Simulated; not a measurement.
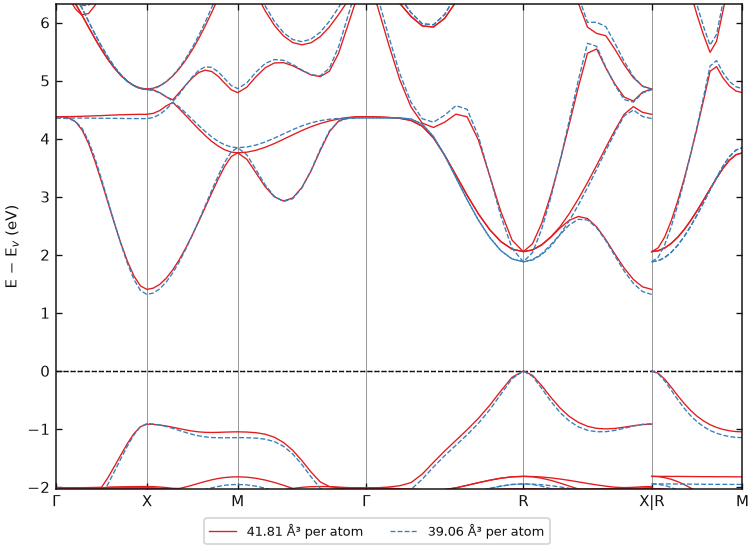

Band structures of CsAu, space group Pm-3m, 2 atoms in the cell, in two conditions, on a common k axis. Each is counted from its own valence-band top. DFT r2SCAN, scalar-relativistic, plane waves, PAW, no spin polarisation.

> What does the change do to the gap?

At 41.81 Å³ per atom the gap along the path is 1.40 eV, indirect; at 39.06 Å³ per atom the gap along the path is 1.32 eV, indirect. The change is −0.09 eV from the first to the second.

Spin-orbit coupling is left out, which matters for Au.

Timing: two timed runs behind this (r2SCAN single point) needed 51 s of wall time each, on one thread of Intel Xeon at 2.5 GHz (Skylake/Cascade Lake). Shared hosts; development build.
